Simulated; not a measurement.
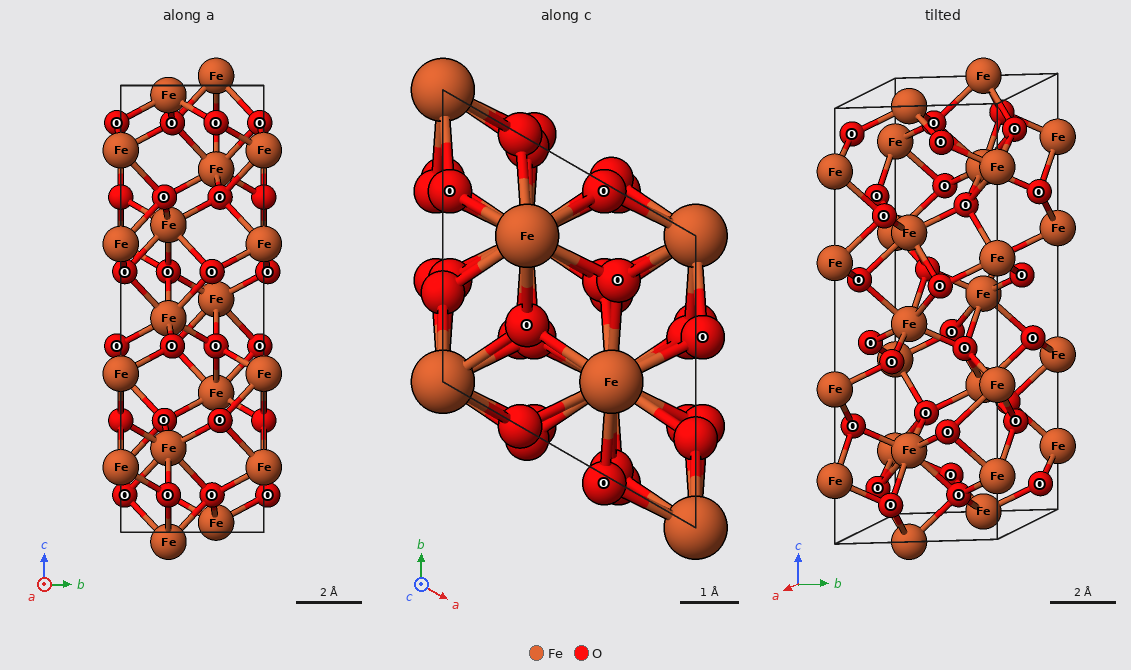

Crystal structure, ball-and-stick style, seen along the a axis, along the c axis and slightly off an axis. Atoms at the boundary of the conventional unit cell (the box) are drawn once for each face, edge or corner they touch.

The composition is Fe2O3.

### Give the prototype.

Corundum.

### What are the neighbours of Fe?

Each Fe has six O in a distorted octahedral arrangement at about 2.0 to 2.1 Å. Some metal-metal contacts may not be counted.

### What is O bonded to?

Four Fe at about 2.0 to 2.1 Å.

### What is the topology of the bonding, in broad terms?

The bonds build a three-dimensional framework.

The structure was taken from a structure listed in the Materials Project. Earlier steps of the study may have refined or changed the cell and positions. It went into a calculation with the program.

At this level of theory the cell isn't at rest (stretched, at -5 GPa and forces up to 0.6 eV/Å), so its distances can differ from those at equilibrium, the more so the softer the solid.

Timing: the PBE single point behind this (10 atoms in its input) took 59 s of wall time on one thread of Intel Xeon at 2.7 GHz, with a peak memory of 0.63 GiB. The host was shared with other jobs. The program was a development build.
